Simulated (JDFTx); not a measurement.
# Run report: N, geometry relaxation (part 2 of 4)

N (P2₁3, 8 atoms in the cell); Kohn-Sham DFT of a periodic cell, PBEsol, PseudoDojo-SR-PBEsol-0.4.1-standard, no spin polarisation (JDFTx 1.7.0 (patched build)); cutoff 1142.88 eV, 3×3×3 k-mesh, fermi-dirac of 0.05 eV. The structure derives from a Materials Project entry.

Geometry of the input (Å; fractional positions):
```
5.8151  0.0000  0.0000
0.0000  5.8151  0.0000
0.0000  0.0000  5.8151
N  0.0459  0.4541  0.5459
N  0.4541  0.5459  0.0459
N  0.5459  0.0459  0.4541
N  0.9541  0.9541  0.9541
N  0.9361  0.5639  0.4361
N  0.5639  0.4361  0.9361
N  0.4361  0.9361  0.5639
N  0.0639  0.0639  0.0639
```

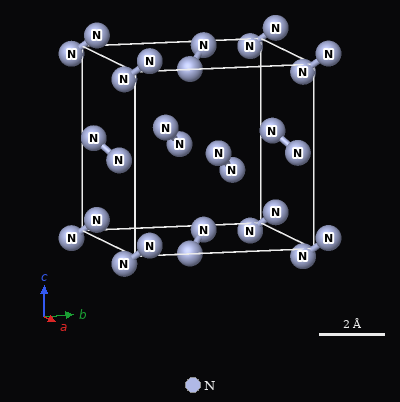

The structure as given in the input (ball-and-stick view of the cell of the calculation, seen at an oblique angle).

Output, continued:
```
# Energy components:
   Eewald =      -32.8283286004231982
       EH =       36.2622927937695536
     Eloc =     -109.7243719922088729
      Enl =       -7.0911423191032616
      Exc =      -23.3514877257577247
 Exc_core =        3.0801145953169469
       KE =       54.0631677081213269
-------------------------------------
     Etot =      -79.5897555402852248

LatticeMinimize: Iter:   1  F: -79.589755540285225  |grad|_K:  1.242e-03  alpha:  3.396e-01  linmin: -2.681e-04

#--- Lowdin population analysis ---
# oxidation-state N +0.094 +0.094 +0.094 +0.094 +0.091 +0.091 +0.091 +0.091

-------- Electronic minimization -----------
Will mix electronic density at each iteration.
	FillingsUpdate:  mu: -0.100000000  nElectrons: 40.000000
	FillingsUpdate:  mu: -0.100000000  nElectrons: 40.000000
SCF: Cycle:  0   F: -79.589756057948023   dF: -2.749e-09   |Residual|: 7.025e-05   |deigs|: 9.471e-09
	FillingsUpdate:  mu: -0.100000000  nElectrons: 40.000000
SCF: Cycle:  1   F: -79.589756064274127   dF: -6.326e-09   |Residual|: 2.656e-05   |deigs|: 3.467e-06
	FillingsUpdate:  mu: -0.100000000  nElectrons: 40.000000
SCF: Cycle:  2   F: -79.589756064897784   dF: -6.237e-10   |Residual|: 1.447e-05   |deigs|: 1.656e-06
	FillingsUpdate:  mu: -0.100000000  nElectrons: 40.000000
SCF: Cycle:  3   F: -79.589756065045322   dF: -1.475e-10   |Residual|: 3.890e-06   |deigs|: 2.018e-06
SCF: Converged (|Delta E|<1.000000e-09 for 2 iters).

Setting wave functions to eigenvectors of Hamiltonian
LatticeMinimize: 	Wolfe criterion not satisfied: alpha: 1  (E-E0)/|gdotd0|: -0.998801  gdotd/gdotd0: 0.997508 (taking cubic step)

-------- Electronic minimization -----------
Will mix electronic density at each iteration.
	FillingsUpdate:  mu: -0.100000000  nElectrons: 40.000000
	FillingsUpdate:  mu: -0.100000000  nElectrons: 40.000000
SCF: Cycle:  0   F: -79.589757078410287   dF: -7.187e-09   |Residual|: 1.501e-04   |deigs|: 9.671e-09
	FillingsUpdate:  mu: -0.100000000  nElectrons: 40.000000
SCF: Cycle:  1   F: -79.589757107012090   dF: -2.860e-08   |Residual|: 5.662e-05   |deigs|: 7.197e-06
	FillingsUpdate:  mu: -0.100000000  nElectrons: 40.000000
SCF: Cycle:  2   F: -79.589757109748419   dF: -2.736e-09   |Residual|: 2.680e-05   |deigs|: 2.961e-06
	FillingsUpdate:  mu: -0.100000000  nElectrons: 40.000000
SCF: Cycle:  3   F: -79.589757110177942   dF: -4.295e-10   |Residual|: 5.968e-06   |deigs|: 3.854e-06
	FillingsUpdate:  mu: -0.100000000  nElectrons: 40.000000
SCF: Cycle:  4   F: -79.589757110240242   dF: -6.230e-11   |Residual|: 4.491e-06   |deigs|: 1.011e-06
SCF: Converged (|Delta E|<1.000000e-09 for 2 iters).

Setting wave functions to eigenvectors of Hamiltonian
LatticeMinimize: 	Wolfe criterion not satisfied: alpha: 3  (E-E0)/|gdotd0|: -2.98817  gdotd/gdotd0: 0.993126 (taking cubic step)

-------- Electronic minimization -----------
Will mix electronic density at each iteration.
	FillingsUpdate:  mu: -0.100000000  nElectrons: 40.000000
	FillingsUpdate:  mu: -0.100000000  nElectrons: 40.000000
SCF: Cycle:  0   F: -79.589759072498879   dF: -3.867e-08   |Residual|: 2.852e-04   |deigs|: 9.847e-09
	FillingsUpdate:  mu: -0.100000000  nElectrons: 40.000000
SCF: Cycle:  1   F: -79.589759174025261   dF: -1.015e-07   |Residual|: 1.078e-04   |deigs|: 1.403e-05
	FillingsUpdate:  mu: -0.100000000  nElectrons: 40.000000
[... 2 further cycles ...]
SCF: Cycle:  4   F: -79.589759185445288   dF: -2.434e-10   |Residual|: 8.588e-06   |deigs|: 1.878e-06
	FillingsUpdate:  mu: -0.100000000  nElectrons: 40.000000
SCF: Cycle:  5   F: -79.589759185525310   dF: -8.002e-11   |Residual|: 3.846e-06   |deigs|: 2.384e-07
SCF: Converged (|Delta E|<1.000000e-09 for 2 iters).

Setting wave functions to eigenvectors of Hamiltonian
LatticeMinimize: 	Wolfe criterion not satisfied: alpha: 7  (E-E0)/|gdotd0|: -6.93816  gdotd/gdotd0: 0.979401 (taking cubic step)

-------- Electronic minimization -----------
Will mix electronic density at each iteration.
	FillingsUpdate:  mu: -0.100000000  nElectrons: 40.000000
	FillingsUpdate:  mu: -0.100000000  nElectrons: 40.000000
SCF: Cycle:  0   F: -79.589762818596469   dF: -1.520e-07   |Residual|: 5.734e-04   |deigs|: 1.974e-08
	FillingsUpdate:  mu: -0.100000000  nElectrons: 40.000000
SCF: Cycle:  1   F: -79.589763230236542   dF: -4.116e-07   |Residual|: 2.161e-04   |deigs|: 2.799e-05
	FillingsUpdate:  mu: -0.100000000  nElectrons: 40.000000
[... 2 further cycles ...]
SCF: Cycle:  4   F: -79.589763275757377   dF: -9.667e-10   |Residual|: 1.717e-05   |deigs|: 3.897e-06
	FillingsUpdate:  mu: -0.100000000  nElectrons: 40.000000
SCF: Cycle:  5   F: -79.589763276069050   dF: -3.117e-10   |Residual|: 7.805e-06   |deigs|: 4.738e-07
SCF: Converged (|Delta E|<1.000000e-09 for 2 iters).

Setting wave functions to eigenvectors of Hamiltonian
LatticeMinimize: 	Wolfe criterion not satisfied: alpha: 15  (E-E0)/|gdotd0|: -14.7239  gdotd/gdotd0: 0.956828 (taking cubic step)

-------- Electronic minimization -----------
Will mix electronic density at each iteration.
	FillingsUpdate:  mu: -0.100000000  nElectrons: 40.000000
	FillingsUpdate:  mu: -0.100000000  nElectrons: 40.000000
SCF: Cycle:  0   F: -79.589769389316558   dF: -6.111e-07   |Residual|: 1.146e-03   |deigs|: 6.933e-08
	FillingsUpdate:  mu: -0.100000000  nElectrons: 40.000000
SCF: Cycle:  1   F: -79.589771033646599   dF: -1.644e-06   |Residual|: 4.305e-04   |deigs|: 5.598e-05
	FillingsUpdate:  mu: -0.100000000  nElectrons: 40.000000
[... 4 further cycles ...]
SCF: Cycle:  6   F: -79.589771215094260   dF: -4.217e-10   |Residual|: 1.062e-05   |deigs|: 1.406e-06
	FillingsUpdate:  mu: -0.100000000  nElectrons: 40.000000
SCF: Cycle:  7   F: -79.589771215293865   dF: -1.996e-10   |Residual|: 4.287e-06   |deigs|: 3.948e-07
SCF: Converged (|Delta E|<1.000000e-09 for 2 iters).

Setting wave functions to eigenvectors of Hamiltonian
# Lattice vectors:
R =
[      10.9957            0            0  ]
[            0      10.9957            0  ]
[            0            0      10.9957  ]
unit cell volume = 1329.42

# Strain tensor in Cartesian coordinates:
[   0.00060985            0            0  ]
[            0   0.00060985            0  ]
[            0            0   0.00060985  ]

# Stress tensor in Cartesian coordinates [Eh/a0^3]:
[ -4.37168e-06            0            0  ]
[            0 -4.37168e-06            0  ]
[            0            0 -4.37168e-06  ]

# Ionic positions in lattice coordinates:
ion N   0.045743054941043   0.454256945058957   0.545743054941043 1
ion N   0.454256945058957   0.545743054941043   0.045743054941043 1
ion N   0.545743054941043   0.045743054941043   0.454256945058957 1
ion N   0.954256945058957   0.954256945058957   0.954256945058957 1
ion N   0.936353898222678   0.563646101777322   0.436353898222678 1
ion N   0.563646101777322   0.436353898222678   0.936353898222678 1
ion N   0.436353898222678   0.936353898222678   0.563646101777322 1
ion N   0.063646101777322   0.063646101777322   0.063646101777322 1

# Forces in Cartesian coordinates:
force N  -0.000295037046887   0.000295037046887  -0.000295037046887 1
force N   0.000295037046888  -0.000295037046887  -0.000295037046887 1
force N  -0.000295037046887  -0.000295037046887   0.000295037046887 1
force N   0.000295037046887   0.000295037046887   0.000295037046888 1
force N   0.000426031470878  -0.000426031470878   0.000426031470878 1
force N  -0.000426031470878   0.000426031470879   0.000426031470878 1
force N   0.000426031470879   0.000426031470878  -0.000426031470879 1
force N  -0.000426031470878  -0.000426031470878  -0.000426031470878 1

# Energy components:
   Eewald =      -32.7870461676021918
       EH =       36.2931948887354494
     Eloc =     -109.7944914599487021
      Enl =       -7.0892410264665546
      Exc =      -23.3503237715360292
 Exc_core =        3.0801145895635429
       KE =       54.0580217319606220
-------------------------------------
     Etot =      -79.5897712152938652

LatticeMinimize: Iter:   2  F: -79.589771215293865  |grad|_K:  2.015e-03  alpha:  3.100e+01  linmin: -3.682e-01

#--- Lowdin population analysis ---
# oxidation-state N +0.094 +0.094 +0.094 +0.094 +0.091 +0.091 +0.091 +0.091

-------- Electronic minimization -----------
Will mix electronic density at each iteration.
	FillingsUpdate:  mu: -0.100000000  nElectrons: 40.000000
	FillingsUpdate:  mu: -0.100000000  nElectrons: 40.000000
SCF: Cycle:  0   F: -79.589593984075321   dF: -1.042e-04   |Residual|: 1.492e-02   |deigs|: 1.140e-05
	FillingsUpdate:  mu: -0.100000000  nElectrons: 40.000000
SCF: Cycle:  1   F: -79.589826602322859   dF: -2.326e-04   |Residual|: 5.933e-03   |deigs|: 8.008e-04
	FillingsUpdate:  mu: -0.100000000  nElectrons: 40.000000
[... 9 further cycles ...]
SCF: Cycle: 11   F: -79.589857634173597   dF: -9.488e-10   |Residual|: 1.836e-05   |deigs|: 4.035e-07
	FillingsUpdate:  mu: -0.100000000  nElectrons: 40.000000
SCF: Cycle: 12   F: -79.589857634766787   dF: -5.932e-10   |Residual|: 1.746e-05   |deigs|: 2.790e-07
SCF: Converged (|Delta E|<1.000000e-09 for 2 iters).

Setting wave functions to eigenvectors of Hamiltonian
# Lattice vectors:
R =
[      11.0389            0            0  ]
[            0      11.0389            0  ]
[            0            0      11.0389  ]
unit cell volume = 1345.16

# Strain tensor in Cartesian coordinates:
[   0.00454247            0            0  ]
[            0   0.00454247            0  ]
[            0            0   0.00454247  ]

# Stress tensor in Cartesian coordinates [Eh/a0^3]:
[  -1.3167e-06            0            0  ]
[            0  -1.3167e-06            0  ]
[            0            0  -1.3167e-06  ]

# Ionic positions in lattice coordinates:
ion N   0.045948166732977   0.454051833267023   0.545948166732977 1
ion N   0.454051833267023   0.545948166732977   0.045948166732977 1
ion N   0.545948166732977   0.045948166732977   0.454051833267023 1
ion N   0.954051833267023   0.954051833267023   0.954051833267023 1
ion N   0.936944355364103   0.563055644635897   0.436944355364103 1
ion N   0.563055644635897   0.436944355364103   0.936944355364103 1
ion N   0.436944355364103   0.936944355364103   0.563055644635897 1
ion N   0.063055644635897   0.063055644635897   0.063055644635897 1

# Forces in Cartesian coordinates:
force N  -0.000961037620122   0.000961037620122  -0.000961037620122 1
force N   0.000961037620123  -0.000961037620122  -0.000961037620123 1
force N  -0.000961037620121  -0.000961037620122   0.000961037620123 1
force N   0.000961037620121   0.000961037620122   0.000961037620122 1
force N   0.001077380728433  -0.001077380728433   0.001077380728434 1
force N  -0.001077380728433   0.001077380728433   0.001077380728433 1
force N   0.001077380728434   0.001077380728434  -0.001077380728434 1
force N  -0.001077380728433  -0.001077380728433  -0.001077380728433 1

# Energy components:
   Eewald =      -32.5090046372876031
       EH =       36.5037755355246532
     Eloc =     -110.2785158431678099
      Enl =       -7.0852859425744814
      Exc =      -23.3475049501476128
 Exc_core =        3.0801145891099124
       KE =       54.0465636137761578
-------------------------------------
     Etot =      -79.5898576347667870

LatticeMinimize: Iter:   3  F: -79.589857634766787  |grad|_K:  5.009e-03  alpha:  1.000e+00  linmin: -5.425e-01

#--- Lowdin population analysis ---
# oxidation-state N +0.094 +0.094 +0.094 +0.094 +0.091 +0.091 +0.091 +0.091

-------- Electronic minimization -----------
Will mix electronic density at each iteration.
	FillingsUpdate:  mu: -0.100000000  nElectrons: 40.000000
	FillingsUpdate:  mu: -0.100000000  nElectrons: 40.000000
SCF: Cycle:  0   F: -79.286317964411197   dF: -4.104e-01   |Residual|: 4.282e-01   |deigs|: 2.385e-02
	FillingsUpdate:  mu: -0.100000000  nElectrons: 40.000000
SCF: Cycle:  1   F: -79.559858721019978   dF: -2.735e-01   |Residual|: 2.371e-01   |deigs|: 2.304e-02
	FillingsUpdate:  mu: -0.100000000  nElectrons: 40.000000
[... 16 further cycles ...]
SCF: Cycle: 18   F: -79.590078091286330   dF: -8.373e-10   |Residual|: 9.063e-06   |deigs|: 6.735e-08
	FillingsUpdate:  mu: -0.100000000  nElectrons: 40.000000
SCF: Cycle: 19   F: -79.590078091760347   dF: -4.740e-10   |Residual|: 1.125e-05   |deigs|: 4.723e-08
SCF: Converged (|Delta E|<1.000000e-09 for 2 iters).

Setting wave functions to eigenvectors of Hamiltonian
# Lattice vectors:
R =
[      11.4241            0            0  ]
[            0      11.4241            0  ]
[            0            0      11.4241  ]
unit cell volume = 1490.95

# Strain tensor in Cartesian coordinates:
[     0.039596            0            0  ]
[            0     0.039596            0  ]
[            0            0     0.039596  ]

# Stress tensor in Cartesian coordinates [Eh/a0^3]:
[  1.70994e-05            0            0  ]
[            0  1.70994e-05            0  ]
[            0            0  1.70994e-05  ]

# Ionic positions in lattice coordinates:
ion N   0.047752313354837   0.452247686645163   0.547752313354837 1
ion N   0.452247686645163   0.547752313354837   0.047752313354837 1
ion N   0.547752313354837   0.047752313354837   0.452247686645163 1
ion N   0.952247686645163   0.952247686645163   0.952247686645163 1
ion N   0.942174514326771   0.557825485673229   0.442174514326771 1
ion N   0.557825485673229   0.442174514326771   0.942174514326771 1
ion N   0.442174514326771   0.942174514326771   0.557825485673229 1
ion N   0.057825485673229   0.057825485673229   0.057825485673229 1

# Forces in Cartesian coordinates:
force N  -0.004938698548066   0.004938698548066  -0.004938698548066 1
force N   0.004938698548066  -0.004938698548066  -0.004938698548065 1
force N  -0.004938698548066  -0.004938698548065   0.004938698548065 1
force N   0.004938698548066   0.004938698548066   0.004938698548065 1
force N   0.004980602464823  -0.004980602464821   0.004980602464821 1
force N  -0.004980602464823   0.004980602464822   0.004980602464821 1
force N   0.004980602464823   0.004980602464822  -0.004980602464821 1
force N  -0.004980602464822  -0.004980602464822  -0.004980602464823 1

# Energy components:
   Eewald =      -30.0681953273999909
       EH =       38.3800619168630774
     Eloc =     -114.5670799433748925
      Enl =       -7.0605882961504385
      Exc =      -23.3297262833158108
 Exc_core =        3.0801143834439717
       KE =       53.9753354581737597
-------------------------------------
     Etot =      -79.5900780917603470

LatticeMinimize: Iter:   4  F: -79.590078091760347  |grad|_K:  2.463e-02  alpha:  3.350e-01  linmin:  3.593e-02
LatticeMinimize: 	Bad step direction: g.d > 0.
LatticeMinimize: 	Undoing step.

#--- Lowdin population analysis ---
# oxidation-state N +0.094 +0.094 +0.094 +0.094 +0.093 +0.093 +0.093 +0.093

-------- Electronic minimization -----------
Will mix electronic density at each iteration.
	FillingsUpdate:  mu: -0.100000000  nElectrons: 40.000000
	FillingsUpdate:  mu: -0.100000000  nElectrons: 40.000000
SCF: Cycle:  0   F: -79.590078091899088   dF: -1.387e-10   |Residual|: 3.881e-06   |deigs|: 2.188e-08
	FillingsUpdate:  mu: -0.100000000  nElectrons: 40.000000
SCF: Cycle:  1   F: -79.590078092276542   dF: -3.775e-10   |Residual|: 2.666e-06   |deigs|: 4.697e-08
SCF: Converged (|Delta E|<1.000000e-09 for 2 iters).

Setting wave functions to eigenvectors of Hamiltonian
LatticeMinimize: 	Step failed: resetting history.
# Lattice vectors:
R =
[      11.4241            0            0  ]
[            0      11.4241            0  ]
[            0            0      11.4241  ]
unit cell volume = 1490.95

# Strain tensor in Cartesian coordinates:
[     0.039596            0            0  ]
[            0     0.039596            0  ]
[            0            0     0.039596  ]

# Stress tensor in Cartesian coordinates [Eh/a0^3]:
[  1.71065e-05            0            0  ]
[            0  1.71065e-05            0  ]
[            0            0  1.71065e-05  ]

# Ionic positions in lattice coordinates:
ion N   0.047752313354837   0.452247686645163   0.547752313354837 1
ion N   0.452247686645163   0.547752313354837   0.047752313354837 1
ion N   0.547752313354837   0.047752313354837   0.452247686645163 1
ion N   0.952247686645163   0.952247686645163   0.952247686645163 1
ion N   0.942174514326771   0.557825485673229   0.442174514326771 1
ion N   0.557825485673229   0.442174514326771   0.942174514326771 1
ion N   0.442174514326771   0.942174514326771   0.557825485673229 1
ion N   0.057825485673229   0.057825485673229   0.057825485673229 1

# Forces in Cartesian coordinates:
force N  -0.004940346178787   0.004940346178787  -0.004940346178787 1
force N   0.004940346178787  -0.004940346178787  -0.004940346178787 1
force N  -0.004940346178787  -0.004940346178787   0.004940346178787 1
force N   0.004940346178787   0.004940346178787   0.004940346178787 1
force N   0.004985271926860  -0.004985271926860   0.004985271926859 1
force N  -0.004985271926860   0.004985271926859   0.004985271926859 1
force N   0.004985271926860   0.004985271926859  -0.004985271926859 1
force N  -0.004985271926860  -0.004985271926860  -0.004985271926860 1

# Energy components:
   Eewald =      -30.0681953273999909
       EH =       38.3800652738762764
     Eloc =     -114.5670839435522055
      Enl =       -7.0605972844999147
      Exc =      -23.3297264967839553
 Exc_core =        3.0801143834439717
       KE =       53.9753453026392904
-------------------------------------
     Etot =      -79.5900780922765421

LatticeMinimize: Iter:   5  F: -79.590078092276542  |grad|_K:  2.464e-02

#--- Lowdin population analysis ---
# oxidation-state N +0.094 +0.094 +0.094 +0.094 +0.093 +0.093 +0.093 +0.093

-------- Electronic minimization -----------
Will mix electronic density at each iteration.
	FillingsUpdate:  mu: -0.100000000  nElectrons: 40.000000
	FillingsUpdate:  mu: -0.100000000  nElectrons: 40.000000
SCF: Cycle:  0   F: -79.589723087299831   dF: -5.055e-04   |Residual|: 1.094e-02   |deigs|: 1.602e-05
	FillingsUpdate:  mu: -0.100000000  nElectrons: 40.000000
SCF: Cycle:  1   F: -79.589758026689083   dF: -3.494e-05   |Residual|: 5.322e-03   |deigs|: 1.058e-03
	FillingsUpdate:  mu: -0.100000000  nElectrons: 40.000000
[... 11 further cycles ...]
SCF: Cycle: 13   F: -79.589778684746506   dF: -6.869e-10   |Residual|: 3.405e-05   |deigs|: 1.542e-07
	FillingsUpdate:  mu: -0.100000000  nElectrons: 40.000000
SCF: Cycle: 14   F: -79.589778684893162   dF: -1.467e-10   |Residual|: 5.995e-05   |deigs|: 1.182e-06
SCF: Converged (|Delta E|<1.000000e-09 for 2 iters).

Setting wave functions to eigenvectors of Hamiltonian
LatticeMinimize: 	Wolfe criterion not satisfied: alpha: 1  (E-E0)/|gdotd0|: 0.49303  gdotd/gdotd0: -2.02359 (taking cubic step)
```

Run time: a run of the PBEsol cell relaxation behind this (8 atoms in its input) needed 19 min on one thread of Arm Neoverse V1. Command: `jdftx -c 1 -i N.in -o N.out`. The host was shared, so the time is rough.
